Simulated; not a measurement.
# Run report: Si₃N₄, geometry relaxation (part 2 of 2)

The same run, continued: Si₃N₄ (Fd-3m, 14 atoms in the cell); DFT, PBE, plane-wave PAW, default files, scalar-relativistic, no spin polarisation; cutoff 420 eV, 6×6×6 k-mesh, Fermi–Dirac smearing of 0.02 eV. The structure derives from an entry of the Crystallography Open Database.

Geometry of the input (Å; fractional positions):
```
0.0000  3.8382  3.8382
3.8382  0.0000  3.8382
3.8382  3.8382  0.0000
Si 0.1250  0.1250  0.1250
Si 0.6250  0.1250  0.1250
Si 0.1250  0.1250  0.6250
Si 0.1250  0.6250  0.1250
Si 0.5000  0.5000  0.5000
Si 0.7500  0.7500  0.7500
N  0.8824  0.8824  0.8824
N  0.8972  0.3676  0.3676
N  0.8824  0.8824  0.3528
N  0.3676  0.8972  0.3676
N  0.3528  0.8824  0.8824
N  0.3676  0.3676  0.3676
N  0.8824  0.3528  0.8824
N  0.3676  0.3676  0.8972
```

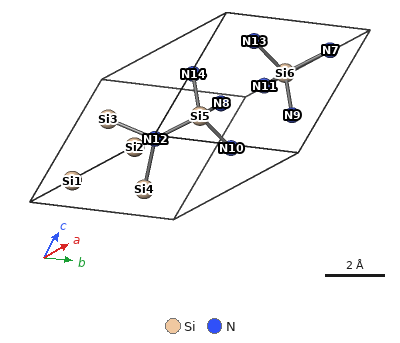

The geometry at step 2 of the log (ball-and-stick view of the cell of the calculation, seen at an oblique angle; atoms are numbered from 1 in the order of the input).

**Output, continued**
```
--- Stress (GPa, compression-positive) ---
       14.054219       0.000000      -0.000000
       -0.000000      14.054219       0.000000
       -0.000000      -0.000000      14.054219
  P = ⅓ Tr σ = 14.0542 GPa (140.542 kbar)
--- PAW observables at the nuclei: V_zz in 10²¹ V/m², potentials from the cell's mean, atoms counted from 1 ---
  atom   1  Si V_zz =    +0.221275   η = 0.0000   by run symmetry: allowed
            electrostatic potential = -1363.736670 V   contact ρ = 12801.579171 e/Å³
  atom   2  Si V_zz =    +0.221275   η = 0.0000   by run symmetry: allowed
            electrostatic potential = -1363.736670 V   contact ρ = 12801.579171 e/Å³
  atom   3  Si V_zz =    +0.221275   η = 0.0000   by run symmetry: allowed
            electrostatic potential = -1363.736670 V   contact ρ = 12801.579171 e/Å³
  atom   4  Si V_zz =    +0.221275   η = 0.0000   by run symmetry: allowed
            electrostatic potential = -1363.736670 V   contact ρ = 12801.579171 e/Å³
  atom   5  Si V_zz =    +0.000000   η = 0.0000   by run symmetry: forbidden
            electrostatic potential = -1363.933878 V   contact ρ = 12804.936272 e/Å³
  atom   6  Si V_zz =    +0.000000   η = 0.0000   by run symmetry: forbidden
            electrostatic potential = -1363.933878 V   contact ρ = 12804.936272 e/Å³
  atom   7  N  V_zz =    +2.792762   η = 0.0000   by run symmetry: allowed   C_q = +1.3803 MHz
            electrostatic potential = -520.447506 V   contact ρ = 1412.278582 e/Å³
  atom   8  N  V_zz =    +2.792762   η = 0.0000   by run symmetry: allowed   C_q = +1.3803 MHz
            electrostatic potential = -520.447506 V   contact ρ = 1412.278582 e/Å³
  atom   9  N  V_zz =    +2.792762   η = 0.0000   by run symmetry: allowed   C_q = +1.3803 MHz
            electrostatic potential = -520.447506 V   contact ρ = 1412.278582 e/Å³
  atom  10  N  V_zz =    +2.792762   η = 0.0000   by run symmetry: allowed   C_q = +1.3803 MHz
            electrostatic potential = -520.447506 V   contact ρ = 1412.278582 e/Å³
  atom  11  N  V_zz =    +2.792762   η = 0.0000   by run symmetry: allowed   C_q = +1.3803 MHz
            electrostatic potential = -520.447506 V   contact ρ = 1412.278582 e/Å³
  atom  12  N  V_zz =    +2.792762   η = 0.0000   by run symmetry: allowed   C_q = +1.3803 MHz
            electrostatic potential = -520.447506 V   contact ρ = 1412.278582 e/Å³
  atom  13  N  V_zz =    +2.792762   η = 0.0000   by run symmetry: allowed   C_q = +1.3803 MHz
            electrostatic potential = -520.447506 V   contact ρ = 1412.278582 e/Å³
  atom  14  N  V_zz =    +2.792762   η = 0.0000   by run symmetry: allowed   C_q = +1.3803 MHz
            electrostatic potential = -520.447506 V   contact ρ = 1412.278582 e/Å³
--- Band table (eV; the first three rows and the last of 16) ---
  k-point 0: bands = ["-7.5523", "-4.1095", "-3.1625", "-3.1625", "-3.1625", "-2.1325", "-2.1325", "-2.1325", "0.9078", "1.9670", "2.5043", "2.5043", "2.5043", "4.1553", "4.1553", "7.3409", "7.3409", "7.3409", "9.2218", "9.2218", "9.2218", "9.6982", "9.6982", "9.6982", "10.8009", "10.8009", "11.4450", "11.4450", "11.4450", "11.6116", "11.6116", "11.6116", "15.1557", "15.1557", "15.1557", "16.8020", "18.1666", "18.9574", "19.0963", "19.0963", "19.7434", "19.7434", "19.7434", "21.5414", "21.5414", "21.5414"]
  k-point 1: bands = ["-7.3989", "-4.3024", "-3.5036", "-3.1352", "-3.1352", "-2.2513", "-2.2463", "-2.2463", "1.2898", "2.2794", "2.7149", "2.7149", "3.1298", "4.4308", "4.4308", "6.8403", "7.2671", "7.2671", "8.8149", "8.8149", "9.1370", "9.3103", "9.5945", "9.5945", "10.5365", "10.5365", "10.8739", "11.2085", "11.2085", "11.2997", "11.5611", "11.5611", "15.5585", "15.6666", "15.6666", "17.3135", "18.5402", "19.4000", "19.5790", "19.5790", "20.0527", "20.1712", "20.1712", "21.0526", "21.8006", "21.8006"]
  k-point 2: bands = ["-6.9627", "-5.0791", "-3.6795", "-3.0438", "-3.0438", "-2.5489", "-2.5015", "-2.5015", "2.0479", "3.0007", "3.2938", "3.2938", "4.5562", "4.8790", "4.8790", "6.0320", "7.0277", "7.0277", "7.8689", "8.4285", "8.4285", "9.0926", "9.0926", "9.2122", "9.5324", "9.8095", "9.8095", "10.9660", "11.0910", "11.0910", "11.4101", "11.4101", "16.2850", "16.7091", "16.7091", "18.4844", "18.7701", "19.5924", "19.5924", "20.0525", "20.7371", "21.1508", "21.2271", "21.2271", "22.0821", "22.0821"]
  k-point 15: bands = ["-5.7752", "-5.7752", "-4.4286", "-4.4286", "-2.8659", "-2.8659", "-2.1070", "-2.1070", "3.7062", "3.7062", "4.3841", "4.3841", "5.3542", "5.3542", "5.9792", "5.9792", "6.2795", "6.2795", "7.2002", "7.2002", "7.8270", "7.8270", "8.1541", "8.1541", "9.4680", "9.4680", "9.8274", "9.8274", "10.3921", "10.3921", "10.9797", "10.9797", "18.4871", "18.4871", "18.9287", "18.9287", "19.9656", "19.9656", "20.8535", "20.8535", "21.6029", "21.6029", "21.7866", "21.7866", "22.7618", "22.7618"]
--- Relaxed structure (3 steps of the walk, 3 accepted, 0 SCFs on fresh bases) ---
  F+E_penalty+E_count = -6899.58673454 eV   max|allowed force component| = 8.494e-5 eV/Å
  atoms:
    - { symbol: Si, position: [0.12499999999999999, 0.12499999999999999, 0.12499999999999999] }
    - { symbol: Si, position: [0.6249999999999999, 0.125, 0.125] }
    - { symbol: Si, position: [0.12499999999999999, 0.12499999999999999, 0.6249999999999999] }
    - { symbol: Si, position: [0.125, 0.6249999999999999, 0.125] }
    - { symbol: Si, position: [0.49999999999999994, 0.49999999999999994, 0.49999999999999994] }
    - { symbol: Si, position: [0.7499999999999999, 0.7499999999999999, 0.7499999999999999] }
    - { symbol: N, position: [0.8822201174398546, 0.8822201174398546, 0.8822201174398546] }
    - { symbol: N, position: [0.8966603523195643, 0.36777988256014515, 0.36777988256014515] }
    - { symbol: N, position: [0.8822201174398546, 0.8822201174398546, 0.3533396476804357] }
    - { symbol: N, position: [0.36777988256014515, 0.8966603523195643, 0.36777988256014515] }
    - { symbol: N, position: [0.3533396476804357, 0.8822201174398546, 0.8822201174398546] }
    - { symbol: N, position: [0.36777988256014515, 0.36777988256014515, 0.36777988256014515] }
    - { symbol: N, position: [0.8822201174398546, 0.3533396476804357, 0.8822201174398546] }
    - { symbol: N, position: [0.36777988256014515, 0.36777988256014515, 0.8966603523195643] }
--- Löwdin populations: 14 sites ---
  site symbol       q [e]
     0     Si      2.6572
     1     Si      2.6572
     2     Si      2.6572
     3     Si      2.6572
     4     Si      2.6117
     5     Si      2.6117
     6      N      5.9126
     7      N      5.9126
     8      N      5.9126
     9      N      5.9126
    10      N      5.9126
    11      N      5.9126
    12      N      5.9126
    13      N      5.9126
  spilling = 0.013232 (of n_electrons = 64.000000)
```

**File populations.tsv**
```
# site	symbol	l	j	q
# orbitals = lowdin
# n_electrons = 64.000000
# spilling = 0.013232
0	Si	0_3S	-	0.772241
0	Si	1_3P	-	1.884974
1	Si	0_3S	-	0.772241
1	Si	1_3P	-	1.884974
2	Si	0_3S	-	0.772241
2	Si	1_3P	-	1.884974
3	Si	0_3S	-	0.772241
3	Si	1_3P	-	1.884974
4	Si	0_3S	-	0.836354
4	Si	1_3P	-	1.775336
5	Si	0_3S	-	0.836354
5	Si	1_3P	-	1.775336
6	N	0_2S	-	1.394508
6	N	1_2P	-	4.518103
7	N	0_2S	-	1.394508
7	N	1_2P	-	4.518103
8	N	0_2S	-	1.394508
8	N	1_2P	-	4.518103
9	N	0_2S	-	1.394508
9	N	1_2P	-	4.518103
10	N	0_2S	-	1.394508
10	N	1_2P	-	4.518103
11	N	0_2S	-	1.394508
11	N	1_2P	-	4.518103
12	N	0_2S	-	1.394508
12	N	1_2P	-	4.518103
13	N	0_2S	-	1.394508
13	N	1_2P	-	4.518103
```

**File rho_z.tsv**
```
# z_ang	rho[e/angstrom^3]
# format = dft-planar-average/11
# lattice	0.000000000	3.838250000	3.838250000
# lattice	3.838250000	0.000000000	3.838250000
# lattice	3.838250000	3.838250000	0.000000000
# sites	14
# site	14	0.959562500	0.959562500	0.959562500
# site	14	0.959562500	2.878687500	2.878687500
# site	14	2.878687500	2.878687500	0.959562500
# site	14	2.878687500	0.959562500	2.878687500
# site	14	3.838250000	3.838250000	3.838250000
# site	14	5.757375000	5.757375000	5.757375000
# site	7	6.772362732	6.772362732	6.772362732
# site	7	2.823262268	4.853237732	4.853237732
# site	7	4.742387268	4.742387268	6.772362732
# site	7	4.853237732	2.823262268	4.853237732
# site	7	6.772362732	4.742387268	4.742387268
# site	7	2.823262268	2.823262268	2.823262268
# site	7	4.742387268	6.772362732	4.742387268
# site	7	4.853237732	4.853237732	2.823262268
0.000000	6.052343e-1
0.135703	4.944703e-1
0.271405	4.039933e-1
0.407108	3.373955e-1
0.542811	2.966501e-1
0.678513	2.829797e-1
0.814216	2.966501e-1
0.949918	3.373955e-1
1.085621	4.039933e-1
1.221324	4.944703e-1
1.357026	6.052343e-1
1.492729	7.254421e-1
1.628432	8.338633e-1
1.764134	9.083165e-1
1.899837	9.394483e-1
2.035539	9.307902e-1
2.171242	8.861146e-1
2.306945	8.049313e-1
2.442647	6.935676e-1
2.578350	5.717294e-1
2.714053	4.609627e-1
2.849755	3.718008e-1
2.985458	3.053227e-1
3.121160	2.600104e-1
3.256863	2.339799e-1
3.392566	2.255213e-1
3.528268	2.339799e-1
3.663971	2.600104e-1
3.799674	3.053227e-1
3.935376	3.718008e-1
4.071079	4.609627e-1
4.206782	5.717294e-1
4.342484	6.935676e-1
4.478187	8.049313e-1
4.613889	8.861146e-1
4.749592	9.307902e-1
4.885295	9.394483e-1
5.020997	9.083165e-1
5.156700	8.338633e-1
5.292403	7.254421e-1
```

**Trajectory as extended XYZ (Å, eV, eV/Å), 3 frames, from step=1 to step=3**
```
14
Lattice="0.0000 3.8382 3.8382 3.8382 0.0000 3.8382 3.8382 3.8382 0.0000" Properties=species:S:1:pos:R:3:forces:R:3 step=1 energy=-6899.58557
Si    0.9596    0.9596    0.9596    0.0000   0.0000   0.0000
Si    0.9596    2.8787    2.8787    0.0000   0.0000   0.0000
Si    2.8787    2.8787    0.9596    0.0000   0.0000   0.0000
Si    2.8787    0.9596    2.8787    0.0000   0.0000   0.0000
Si    3.8382    3.8382    3.8382    0.0000   0.0000   0.0000
Si    5.7574    5.7574    5.7574    0.0000   0.0000   0.0000
N     6.7737    6.7737    6.7737   -0.0701  -0.0701  -0.0701
N     2.8219    4.8546    4.8546    0.0701  -0.0701  -0.0701
N     4.7410    4.7410    6.7737    0.0701   0.0701  -0.0701
N     4.8546    2.8219    4.8546   -0.0701   0.0701  -0.0701
N     6.7737    4.7410    4.7410   -0.0701   0.0701   0.0701
N     2.8219    2.8219    2.8219    0.0701   0.0701   0.0701
N     4.7410    6.7737    4.7410    0.0701  -0.0701   0.0701
N     4.8546    4.8546    2.8219   -0.0701  -0.0701   0.0701
14
Lattice="0.0000 3.8382 3.8382 3.8382 0.0000 3.8382 3.8382 3.8382 0.0000" Properties=species:S:1:pos:R:3:forces:R:3 step=2 energy=-6899.58647
Si    0.9596    0.9596    0.9596    0.0000   0.0000   0.0000
Si    0.9596    2.8787    2.8787    0.0000   0.0000   0.0000
Si    2.8787    2.8787    0.9596    0.0000   0.0000   0.0000
Si    2.8787    0.9596    2.8787    0.0000   0.0000   0.0000
Si    3.8382    3.8382    3.8382    0.0000   0.0000   0.0000
Si    5.7574    5.7574    5.7574    0.0000   0.0000   0.0000
N     6.7730    6.7730    6.7730   -0.0337  -0.0337  -0.0337
N     2.8226    4.8539    4.8539    0.0337  -0.0337  -0.0337
N     4.7417    4.7417    6.7730    0.0337   0.0337  -0.0337
N     4.8539    2.8226    4.8539   -0.0337   0.0337  -0.0337
N     6.7730    4.7417    4.7417   -0.0337   0.0337   0.0337
N     2.8226    2.8226    2.8226    0.0337   0.0337   0.0337
N     4.7417    6.7730    4.7417    0.0337  -0.0337   0.0337
N     4.8539    4.8539    2.8226   -0.0337  -0.0337   0.0337
14
Lattice="0.0000 3.8382 3.8382 3.8382 0.0000 3.8382 3.8382 3.8382 0.0000" Properties=species:S:1:pos:R:3:forces:R:3 step=3 energy=-6899.58673
Si    0.9596    0.9596    0.9596    0.0000   0.0000   0.0000
Si    0.9596    2.8787    2.8787    0.0000   0.0000   0.0000
Si    2.8787    2.8787    0.9596    0.0000   0.0000   0.0000
Si    2.8787    0.9596    2.8787    0.0000   0.0000   0.0000
Si    3.8382    3.8382    3.8382    0.0000   0.0000   0.0000
Si    5.7574    5.7574    5.7574    0.0000   0.0000   0.0000
N     6.7724    6.7724    6.7724    0.0001   0.0001   0.0001
N     2.8233    4.8532    4.8532   -0.0001   0.0001   0.0001
N     4.7424    4.7424    6.7724   -0.0001  -0.0001   0.0001
N     4.8532    2.8233    4.8532    0.0001  -0.0001   0.0001
N     6.7724    4.7424    4.7424    0.0001  -0.0001  -0.0001
N     2.8233    2.8233    2.8233   -0.0001  -0.0001  -0.0001
N     4.7424    6.7724    4.7424   -0.0001   0.0001  -0.0001
N     4.8532    4.8532    2.8233    0.0001   0.0001  -0.0001
```

**Summary**

| quantity | value |
| --- | --- |
| outcome | converged |
| space group (tolerance 0.01 Å) | Fd-3m (227) |
| electrons treated | 64 |
| free energy | −6899.5867 eV |
| Fermi energy | 13.412 eV |
| gap on the k-point mesh | 3.52 eV |
| pressure | 14.05 GPa |
| final volume | 113.09 Å³ |
| field gradient V_zz (10²¹ V/m²) | Si 0.22, Si 0.22, Si 0.22, Si 0.22, Si 0.0000, Si 0.0000, N 2.79, N 2.79 (the first 8 of 14 sites) |
| largest force (length of the vector) at the end | under 0.001 eV/Å |
| final cell | a = 5.428 Å, b = 5.428 Å, c = 5.428 Å, α = 60.00°, β = 60.00°, γ = 60.00° |
| hardware | 1 thread of an Arm (aarch64) CPU, shared host |
| wall time | 21 s |
| peak memory | 0.41 GiB |

**Notes**

The program warns: the SCF threshold is looser than advised for the printed stress. The cell is under a pressure of 14.1 GPa at this level, so it is not at its volume of zero pressure.
